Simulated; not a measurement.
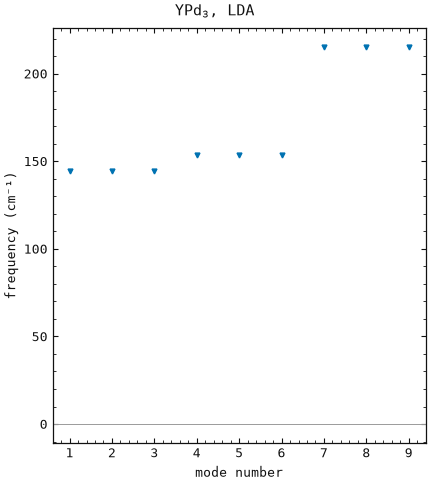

Plotted: zone-centre optical phonon frequencies (the three acoustic modes are left out) for YPd₃, space group Pm-3m (No. 221).

Structure:
```yaml
crystal:
  lattice:
    - [3.97106, 0.00000, 0.00000]
    - [0.00000, 3.97106, 0.00000]
    - [0.00000, 0.00000, 3.97106]
  atoms:
    - { symbol: Y, position: [0.00000, 0.00000, 0.00000] }
    - { symbol: Pd, position: [0.00000, 0.50000, 0.50000] }
    - { symbol: Pd, position: [0.50000, 0.00000, 0.50000] }
    - { symbol: Pd, position: [0.50000, 0.50000, 0.00000] }
```

Method: harmonic phonon frequencies at the zone centre with atoms at rest in the given cell, without the long-range term of polar modes, the three translations left out, imaginary frequencies are negative; plane waves with PAW datasets, Γ-centred k mesh. Level: LDA, no spin polarisation.

| setting | value |
| --- | --- |
| wave cutoff | 420 eV |
| k mesh | 10×10×10 |
| occupations | Fermi–Dirac |
| smearing width | 0.15 eV |
| pressure | 6 GPa |
| phonon method | linear response |

This calculation gives: highest mode 215.4 cm⁻¹ and lowest optical mode 144.6 cm⁻¹.

Now the cell is expanded by 5.5 % in volume, to 16.52 Å³/atom. How do these quantities change?

The highest mode falls from 215.4 to 189.7 cm⁻¹ (−12 %) and the lowest optical mode falls from 144.6 to 126.5 cm⁻¹ (−13 %). The shift of the highest mode amounts to a Grüneisen parameter of 2.36.

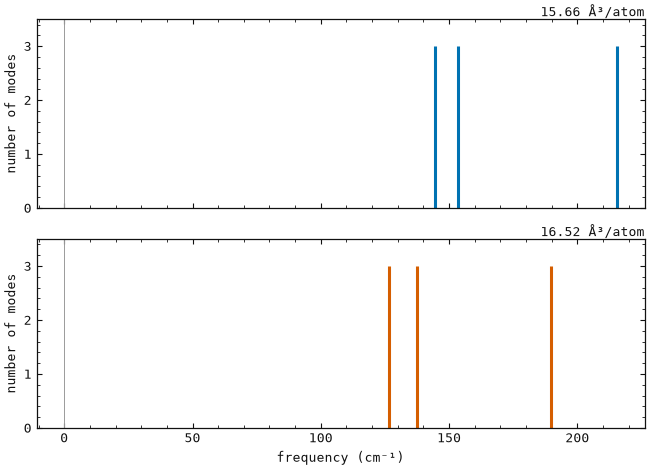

The two results together.

For both, limits of the calculation: metal sensitive to the k mesh.

Of two timed runs behind this (LDA phonon), the shorter took 4.2 min of wall time and the longer 4.4 min, on one thread of Intel Xeon Platinum 8259CL (Skylake/Cascade Lake). Launch command: `dft run input.yaml --threads 1 --pin off --max-ram 3072MiB --backend cpu --events-out ev --progress --plain --runs-dir out`. The hosts were shared, and the program was a development build.
